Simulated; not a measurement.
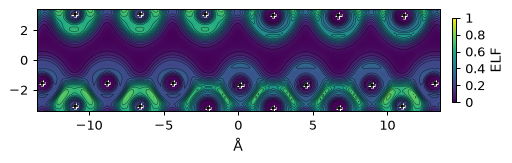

The electron localisation function on a plane through atoms (crosses mark nuclei in the plane).

These are results of DFT PBE, scalar-relativistic, plane waves, PAW, not measurements.

Candidates:
A. Cu (slab), a = 2.57 Å, b = 3.63 Å, c = 25.27 Å, α = 90.00°, β = 90.00°, γ = 90.00°. Computed without spin polarisation.
B. InGaSbAs (interface cell), a = 4.37 Å, b = 4.37 Å, c = 26.31 Å, α = 119.93°, β = 60.07°, γ = 120.00°. 
C. InGaAs2, a = 4.23 Å, b = 4.23 Å, c = 20.70 Å, α = 90.00°, β = 90.00°, γ = 120.00°. Space group R3m; a structure from a database of computed crystals, not necessarily the ambient phase.

Question: Which candidate gave the map?

Answer: Candidate B: InGaSbAs on the (110) plane of the calculation cell, which holds As, In, Sb and Ga. Ga–As (2.49 Å): the ELF peaks at about 0.75 between the atoms. In–As (2.68 Å): the ELF peaks at about 0.75 between the atoms.

Wall-clock times: PBE single point (4 atoms), 69 s; PBE relaxation (9 atoms), 7 min; PBE cell relaxation (12 atoms), 24 min. They ran on one thread of virtual AMD Turin (Zen 5). This isn't a like-for-like benchmark. The hosts were shared, so the times are rough. The program was a development build.
